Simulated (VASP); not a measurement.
## Optical-spectrum calculation, with input and output: GeSe (part 2 of 4)

Continued. System: GeSe (Pnma, 8 atoms in the cell). Method: Kohn-Sham DFT of a periodic cell, PBE, VASP PAW PBE potentials, recommended, no spin polarisation (VASP 6.6.1); cutoff 520 eV, 4×8×6 k-mesh, Gaussian smearing of 0.03 eV. The structure derives from an entry of the Crystallography Open Database.

Geometry of the input (Å; fractional positions):
```
10.9656  0.0000  0.0000
0.0000  3.8828  0.0000
0.0000  -0.0000  4.4200
Ge 0.1234  0.7500  0.8875
Ge 0.6234  0.7500  0.6125
Ge 0.3766  0.2500  0.3875
Ge 0.8766  0.2500  0.1125
Se 0.8549  0.7500  0.5019
Se 0.3549  0.7500  0.9981
Se 0.6451  0.2500  0.0019
Se 0.1451  0.2500  0.4981
```

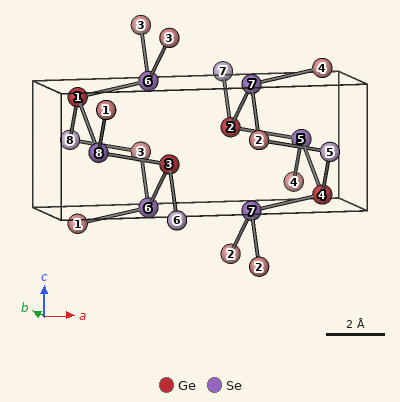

*The input geometry (ball-and-stick view of the cell of the calculation, seen slightly off an axis; neighbours outside the cell are drawn fainter; atoms are numbered from 1 in the order of the input). An atom can appear more than once, as a periodic image.*

Parts of OUTCAR, continued
```
 k-point     2 :       0.2500    0.0000    0.0000
  band No.  band energies     occupation
      1     -20.4414      2.00000
      2     -20.4402      2.00000
      3     -20.4388      2.00000
      4     -20.4381      2.00000
      5     -20.4372      2.00000
      6     -20.4371      2.00000
      7     -20.4365      2.00000
      8     -20.4365      2.00000
      9     -20.4129      2.00000
     10     -20.4128      2.00000
     11     -20.4076      2.00000
     12     -20.4073      2.00000
     13     -20.4065      2.00000
     14     -20.4047      2.00000
     15     -20.3946      2.00000
     16     -20.3927      2.00000
     17     -20.3909      2.00000
     18     -20.3906      2.00000
     19     -20.3879      2.00000
     20     -20.3878      2.00000
     21     -10.1768      2.00000
     22      -9.9182      2.00000
     23      -8.8092      2.00000
     24      -8.4065      2.00000
     25      -3.7940      2.00000
     26      -3.3875      2.00000
     27      -1.6371      2.00000
     28      -1.4562      2.00000
     29      -0.9541      2.00000
     30       0.1028      2.00000
     31       0.7792      2.00000
     32       0.8644      2.00000
     33       0.9743      2.00000
     34       1.1700      2.00000
     35       2.1912      2.00000
     36       2.2061      2.00000
     37       2.5288      2.00000
     38       2.6587      2.00000
     39       3.4327      2.00000
     40       3.8702      2.00000
     41       5.5452      0.00000
     42       6.5819      0.00000
     43       6.6674      0.00000
     44       6.9467      0.00000
     45       7.3289      0.00000
     46       7.5769      0.00000
     47       7.7154      0.00000
     48       8.1413      0.00000
     49       9.2370      0.00000
     50       9.3342      0.00000
     51       9.4797      0.00000
     52       9.8445      0.00000

 k-point     3 :       0.5000    0.0000    0.0000
  band No.  band energies     occupation
      1     -20.4408      2.00000
      2     -20.4408      2.00000
      3     -20.4386      2.00000
      4     -20.4386      2.00000
      5     -20.4368      2.00000
      6     -20.4368      2.00000
      7     -20.4368      2.00000
      8     -20.4368      2.00000
      9     -20.4128      2.00000
     10     -20.4128      2.00000
     11     -20.4075      2.00000
     12     -20.4075      2.00000
     13     -20.4057      2.00000
     14     -20.4057      2.00000
     15     -20.3936      2.00000
     16     -20.3936      2.00000
     17     -20.3907      2.00000
     18     -20.3907      2.00000
     19     -20.3879      2.00000
     20     -20.3879      2.00000
     21     -10.0642      2.00000
     22     -10.0642      2.00000
     23      -8.5921      2.00000
     24      -8.5921      2.00000
     25      -3.6231      2.00000
     26      -3.6231      2.00000
     27      -1.5343      2.00000
     28      -1.5343      2.00000
     29      -0.4454      2.00000
     30      -0.4454      2.00000
     31       0.9941      2.00000
     32       0.9941      2.00000
     33       1.0298      2.00000
     34       1.0298      2.00000
     35       2.0999      2.00000
     36       2.0999      2.00000
     37       2.4464      2.00000
     38       2.4464      2.00000
     39       3.6809      2.00000
     40       3.6809      2.00000
     41       6.5063      0.00000
     42       6.5063      0.00000
     43       6.5504      0.00000
     44       6.5504      0.00000
     45       7.5774      0.00000
     46       7.5774      0.00000
     47       7.8889      0.00000
     48       7.8889      0.00000
     49       9.2293      0.00000
     50       9.2293      0.00000
     51       9.5756      0.00000
     52       9.5756      0.00000

 k-point     4 :       0.0000    0.1250    0.0000
  band No.  band energies     occupation
      1     -20.4408      2.00000
      2     -20.4399      2.00000
      3     -20.4395      2.00000
      4     -20.4384      2.00000
      5     -20.4372      2.00000
      6     -20.4368      2.00000
      7     -20.4365      2.00000
      8     -20.4356      2.00000
      9     -20.4127      2.00000
     10     -20.4126      2.00000
     11     -20.4082      2.00000
     12     -20.4075      2.00000
     13     -20.4067      2.00000
     14     -20.4040      2.00000
     15     -20.3960      2.00000
     16     -20.3938      2.00000
     17     -20.3904      2.00000
     18     -20.3898      2.00000
     19     -20.3877      2.00000
     20     -20.3871      2.00000
     21     -10.1091      2.00000
     22      -9.7406      2.00000
     23      -8.8494      2.00000
     24      -8.3083      2.00000
     25      -3.9849      2.00000
     26      -3.4303      2.00000
     27      -1.8838      2.00000
     28      -1.8491      2.00000
     29      -1.0615      2.00000
     30       0.5216      2.00000
     31       0.5887      2.00000
     32       0.8278      2.00000
     33       0.9583      2.00000
     34       1.0896      2.00000
     35       2.1110      2.00000
     36       2.3540      2.00000
     37       2.5092      2.00000
     38       3.2355      2.00000
     39       3.3343      2.00000
     40       3.8147      2.00000
     41       4.9590      0.00000
     42       6.6593      0.00000
     43       6.8746      0.00000
     44       7.1953      0.00000
     45       7.2836      0.00000
     46       7.3677      0.00000
     47       7.6927      0.00000
     48       7.9004      0.00000
     49       8.3971      0.00000
     50       9.0364      0.00000
     51       9.4522      0.00000
     52       9.5140      0.00000

 k-point     5 :       0.2500    0.1250    0.0000
  band No.  band energies     occupation
      1     -20.4406      2.00000
      2     -20.4400      2.00000
      3     -20.4394      2.00000
      4     -20.4386      2.00000
      5     -20.4372      2.00000
      6     -20.4369      2.00000
      7     -20.4363      2.00000
      8     -20.4357      2.00000
      9     -20.4127      2.00000
     10     -20.4126      2.00000
     11     -20.4081      2.00000
     12     -20.4078      2.00000
     13     -20.4062      2.00000
     14     -20.4044      2.00000
     15     -20.3956      2.00000
     16     -20.3941      2.00000
     17     -20.3903      2.00000
     18     -20.3898      2.00000
     19     -20.3876      2.00000
     20     -20.3872      2.00000
     21     -10.0693      2.00000
     22      -9.8172      2.00000
     23      -8.7478      2.00000
     24      -8.3736      2.00000
     25      -3.9288      2.00000
     26      -3.5502      2.00000
     27      -1.8609      2.00000
     28      -1.8481      2.00000
     29      -0.8429      2.00000
     30       0.2205      2.00000
     31       0.5928      2.00000
     32       0.9809      2.00000
     33       1.0615      2.00000
     34       1.1263      2.00000
     35       2.0729      2.00000
     36       2.2560      2.00000
     37       2.4284      2.00000
     38       2.7569      2.00000
     39       3.4987      2.00000
     40       3.8277      2.00000
     41       5.6182      0.00000
     42       6.7912      0.00000
     43       6.8356      0.00000
     44       7.0540      0.00000
     45       7.2017      0.00000
     46       7.4028      0.00000
     47       7.6407      0.00000
     48       7.7706      0.00000
     49       8.6684      0.00000
     50       9.1414      0.00000
     51       9.3520      0.00000
     52       9.3859      0.00000

 [... the levels of 18 k-points are left out ...]

 k-point    24 :       0.5000    0.2500    0.1667
  band No.  band energies     occupation
      1     -20.4412      2.00000
      2     -20.4412      2.00000
      3     -20.4401      2.00000
      4     -20.4401      2.00000
      5     -20.4359      2.00000
      6     -20.4359      2.00000
      7     -20.4340      2.00000
      8     -20.4340      2.00000
      9     -20.4115      2.00000
     10     -20.4115      2.00000
     11     -20.4091      2.00000
     12     -20.4091      2.00000
     13     -20.4045      2.00000
     14     -20.4045      2.00000
     15     -20.3973      2.00000
     16     -20.3973      2.00000
     17     -20.3886      2.00000
     18     -20.3886      2.00000
     19     -20.3868      2.00000
     20     -20.3868      2.00000
     21      -9.5520      2.00000
     22      -9.5520      2.00000
     23      -8.4722      2.00000
     24      -8.4722      2.00000
     25      -4.1292      2.00000
     26      -4.1292      2.00000
     27      -2.7872      2.00000
     28      -2.7872      2.00000
     29      -0.2329      2.00000
     30      -0.2329      2.00000
     31       0.4688      2.00000
     32       0.4688      2.00000
     33       1.3360      2.00000
     34       1.3360      2.00000
     35       2.2534      2.00000
     36       2.2534      2.00000
     37       2.7405      2.00000
     38       2.7405      2.00000
     39       3.4663      2.00000
     40       3.4663      2.00000
     41       5.7773      0.00000
     42       5.7773      0.00000
     43       6.3761      0.00000
     44       6.3761      0.00000
     45       7.2207      0.00000
     46       7.2207      0.00000
     47       7.6796      0.00000
     48       7.6796      0.00000
     49       8.4640      0.00000
     50       8.4640      0.00000
     51       9.3256      0.00000
     52       9.3256      0.00000

 [... further k-points ...]

 [bands above 52 left out]

------------------------ aborting loop because EDIFF is reached ----------------------------------------

  FORCE on cell =-STRESS in cart. coord.  units (eV):
  Direction    XX          YY          ZZ          XY          YZ          ZX
  --------------------------------------------------------------------------------------
  -------------------------------------------------------------------------------------
  Total        1.1283211      1.0183975      0.9917111      0.0000000      0.0000000      0.0000000
  in kB        9.6060163      8.6701769      8.4429806      0.0000000      0.0000000      0.0000000
  external PRESSURE =       8.9063913 kB  Pullay stress =       0.0000000 kB

 VOLUME and BASIS-vectors are now :
 -----------------------------------------------------------------------------
  energy-cutoff  :      520.00
  volume of cell :      188.19
      direct lattice vectors                 reciprocal lattice vectors
    10.965586250  0.000000000  0.000000000     0.091194395  0.000000000  0.000000000
     0.000000000  3.882765775  0.000000000     0.000000000  0.257548371  0.000000000
     0.000000000  0.000000000  4.420047292     0.000000000  0.000000000  0.226241923

 POSITION                                       TOTAL-FORCE (eV/Angst)
 -----------------------------------------------------------------------------------
      1.35307      2.91207      3.92286        -0.003659      0.000000     -0.002815
      6.83587      2.91207      2.70721        -0.003659      0.000000      0.002815
      4.12972      0.97069      1.71284         0.003659      0.000000     -0.002815
      9.61251      0.97069      0.49718         0.003659     -0.000000      0.002815
      9.37442      2.91207      2.21824        -0.016836      0.000000      0.001546
      3.89162      2.91207      4.41183        -0.016836      0.000000     -0.001546
      7.07396      0.97069      0.00822         0.016836     -0.000000      0.001546
      1.59117      0.97069      2.20181         0.016836      0.000000     -0.001546
 -----------------------------------------------------------------------------------
    total drift:                               -0.000000      0.000000      0.000000

  FREE ENERGIE OF THE ION-ELECTRON SYSTEM (eV)
  ---------------------------------------------------
  free  energy   TOTEN  =       -33.8552130891 eV

  energy  without entropy=      -33.8552130891  energy(sigma->0) =      -33.85521309

 electrical conductivity sigma (Mega S m-1) (frequency dependency in vasprun.xml)
  --------------------------------------------------------------------------------------
       0.000       0.000       0.000
       0.000       0.000       0.000
       0.000       0.000       0.000

  frequency dependent IMAGINARY DIELECTRIC FUNCTION (independent particle, no local field effects) density-density
     E(ev)      X         Y         Z        XY        YZ        ZX
  --------------------------------------------------------------------------------------------------------------
     0.00000     0.00000     0.00000     0.00000     0.00000     0.00000     0.00000
     0.47505     0.30527     0.22732     0.31856     0.00000     0.00000     0.00000
     0.95009     1.06507     0.62781     2.49579     0.00000     0.00000     0.00000
     1.42514    11.68039     3.07638     4.30832     0.00000     0.00000     0.00000
     1.90019    20.96570    10.19526     8.88032     0.00000     0.00000     0.00000
     2.37523    13.50044    28.69793    17.94403     0.00000     0.00000     0.00000
     2.85028    14.73210    27.16742    24.24170     0.00000    -0.00000     0.00000
     3.32533    21.27208    20.52519    26.84043     0.00000     0.00000     0.00000
     3.80037    17.22297    18.30726    17.46791     0.00000     0.00000     0.00000
     4.27542    18.21985    11.38875    14.83332     0.00000    -0.00000     0.00000
     4.75047    13.57683    12.35006    10.48902     0.00000    -0.00000     0.00000
     5.22551    10.55638     8.47184     7.93879     0.00000    -0.00000     0.00000
     5.70056     7.65847     6.37458     5.90307     0.00000     0.00000     0.00000
     6.17560     5.15929     5.81122     4.64786     0.00000     0.00000     0.00000
     6.65065     3.22455     3.42966     3.44944     0.00000     0.00000     0.00000
     7.12570     3.39418     2.90051     2.84046     0.00000     0.00000     0.00000
     7.60074     3.18167     3.14321     2.58446     0.00000    -0.00000     0.00000
     8.07579     2.88868     2.88569     2.66468     0.00000     0.00000     0.00000
     8.55084     2.19132     2.76424     3.07637     0.00000     0.00000     0.00000
     9.02588     3.40126     2.73507     3.38400     0.00000    -0.00000     0.00000
     9.50093     3.06390     2.72693     2.81845     0.00000    -0.00000     0.00000
     9.97598     2.51360     1.89635     2.11565     0.00000    -0.00000     0.00000
    10.45102     1.82541     1.72630     2.17083     0.00000    -0.00000     0.00000
    10.92607     1.60366     1.36739     2.03226     0.00000    -0.00000     0.00000
    11.40112     1.17747     1.31342     1.64772     0.00000     0.00000     0.00000
    11.87616     0.93630     0.95671     1.08420     0.00000     0.00000     0.00000
    12.35121     0.80153     0.85606     1.00484     0.00000     0.00000     0.00000
    12.82626     0.73683     0.74109     0.81863     0.00000     0.00000     0.00000
    13.30130     0.61927     0.62178     0.69276     0.00000     0.00000     0.00000
    13.77635     0.54724     0.55555     0.52647     0.00000     0.00000     0.00000
    14.25140     0.59491     0.48899     0.53948     0.00000    -0.00000     0.00000
    14.72644     0.48122     0.49501     0.49729     0.00000    -0.00000     0.00000
    15.20149     0.40290     0.42866     0.42003     0.00000    -0.00000     0.00000
    15.67654     0.34026     0.31264     0.34323     0.00000     0.00000     0.00000
    16.15158     0.31574     0.29703     0.29472     0.00000     0.00000     0.00000
    16.62663     0.24718     0.22894     0.26585     0.00000     0.00000     0.00000
    17.10167     0.18915     0.19687     0.19112     0.00000     0.00000     0.00000
    17.57672     0.15409     0.15383     0.16515     0.00000    -0.00000     0.00000
    18.05177     0.11290     0.11232     0.10398     0.00000    -0.00000     0.00000
    18.52681     0.06725     0.06828     0.06728     0.00000    -0.00000     0.00000
    19.00186     0.04617     0.04730     0.05012     0.00000     0.00000     0.00000
    19.47691     0.02944     0.03226     0.03791     0.00000     0.00000     0.00000
    19.95195     0.02834     0.03224     0.03018     0.00000     0.00000     0.00000
    20.42700     0.02430     0.02677     0.02467     0.00000     0.00000     0.00000
    20.90205     0.02141     0.02127     0.01979     0.00000     0.00000     0.00000
    21.37709     0.02014     0.01781     0.01728     0.00000     0.00000     0.00000
    21.85214     0.01750     0.02149     0.01553     0.00000     0.00000     0.00000
    22.32719     0.01277     0.01085     0.01124     0.00000     0.00000     0.00000
```

Timing: the VASP run behind this (8 atoms in its input) took 5 min of wall time on 2 MPI ranks of Intel Xeon Platinum 8559C (Emerald Rapids). The command was `mpirun -np 2 vasp_std > vasp.out`. The host was shared with other jobs.
